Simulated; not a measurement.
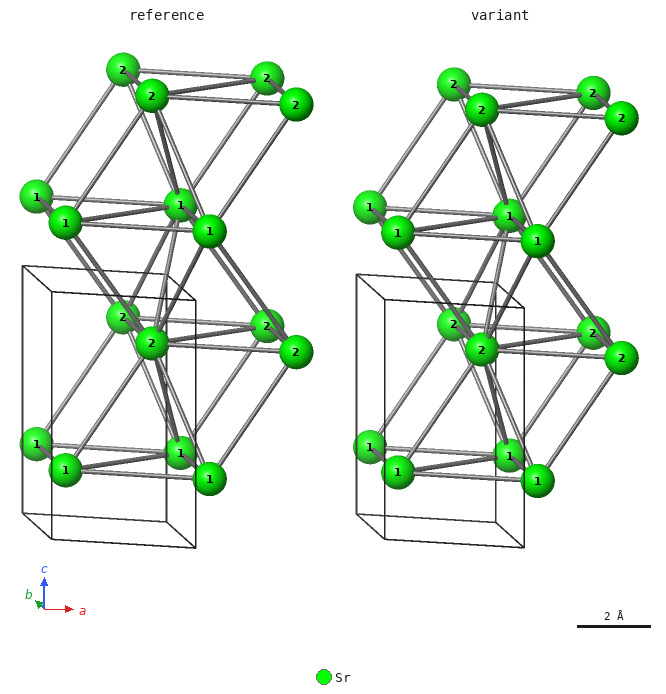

Left: a symmetric starting cell of Sr (made from another compound by putting Sr in place of Ca). Right: the same structure after one change, at the same scale. A ball-and-stick model of the cell of the calculation, reduced to other axes, repeated 2 × 2 × 2 with one cell outlined, seen slightly off an axis. Lengths and directions refer to the drawn axes.

Theory: DFT PBE, scalar-relativistic, plane waves, PAW. Set-up: plane-wave cutoff 420 eV; k-point mesh 12 × 12 × 6; occupations gaussian; smearing width 0.1 eV; no spin polarisation.

**Which change leads from the left to the right?**

All lengths are scaled by −3.2 % (volume −9.2 %), the atoms keeping their fractional coordinates. No relaxation follows. The starting cell wasn't computed here and needn't be at equilibrium, so the pressure needn't be due to the change alone.

**How do the computed properties respond?**

The pressure is 2.1 GPa (not all of it need come from the change, since the unchanged cell can be under pressure at this level too). The principal stresses (compression positive) are 2.3 GPa along [1 2 0] and 2.0 GPa across it. The largest forces, 0.013 eV/Å, act on Sr1 and Sr2. Some distances before and after: Sr–Sr 4.200 → 4.066 to 4.070 Å, Sr–Sr 4.236 → 4.103 Å, Sr–Sr 4.181 → 4.049 Å. The space group stays Cmcm (No. 63).

The PBE single point behind this (2 atoms in its input) needed 18 s of wall time on one thread (processor not recorded). The program was a development build.
